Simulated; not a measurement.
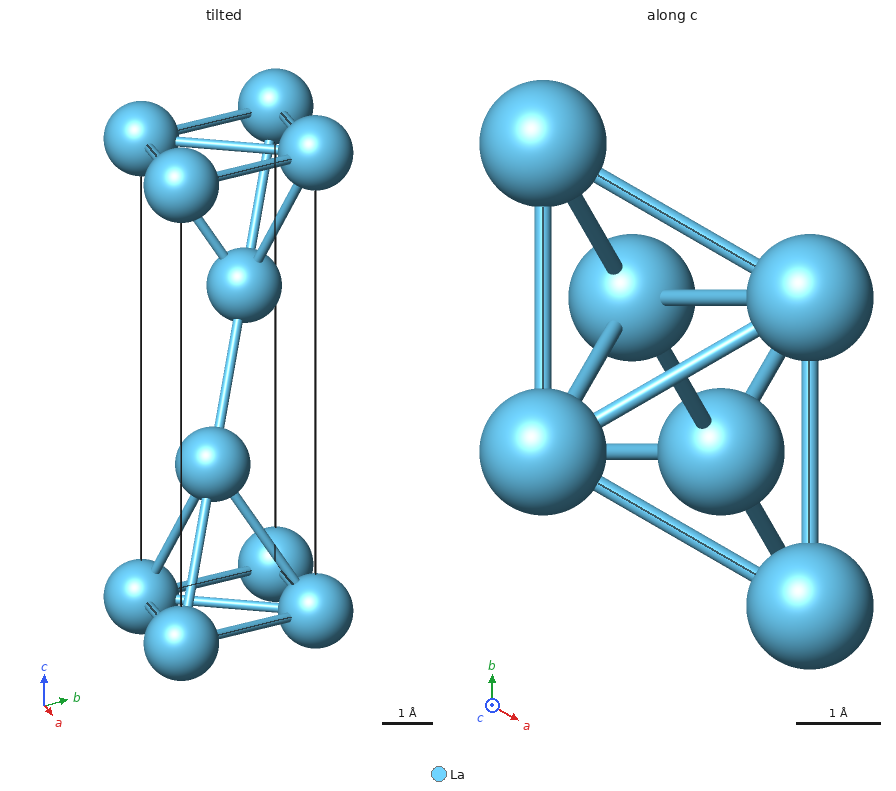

A ball-and-stick picture of a crystal structure, seen slightly off an axis and along the c axis. The wireframe shows the conventional unit cell.

Bonds shown: La–La up to 4.11 Å (cut-off distances).

> What is the cell content?

3 (lanthanum), counting shared atoms by their share.

> Space group?

R-3m (No. 166), with La on 3a.

> Is the bonded network molecular, chain-like, layered or three-dimensional?

The bonds build a three-dimensional framework.

Provenance: a structure as deposited in the Crystallography Open Database. The cell was then strained or its atoms displaced on purpose. It was the input of a calculation with the program.

Time and hardware: the run behind this took 16 s (wall time) on one thread (processor not recorded). The program was a development build.
